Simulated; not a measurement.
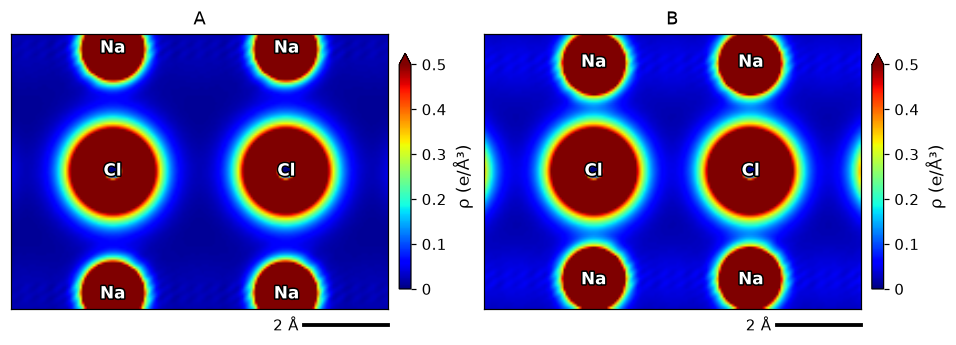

NaCl. The valence electron density of two cells that differ in size and shape, on the (011̄) plane of each (indices in the axes of the calculation cell), at one length scale and on one colour scale: A has 25.5 Å³ an atom and B 18.5.

Method: DFT PBEsol, scalar-relativistic, plane waves, PAW.

In a PAW calculation such maps are meaningful between the atoms, not at the nuclei.

Question: What does the compression do to the bonding and the properties?

Answer: From the larger cell to the smaller, the shortest Na–Cl contact goes from 2.95 to 2.61 Å, and the density at its midpoint from 0.11 to 0.2 e/Å³; the pressure goes from −2.7 to 7 GPa; the Kohn–Sham gap goes from 4.5 eV to 5.8 eV.

Cost: of two timed runs behind this (PBEsol single point; inputs of 2 atoms), the shorter took 1.9 s of wall time and the longer 2.7 s, on one thread (processor not recorded). The program was a development build.
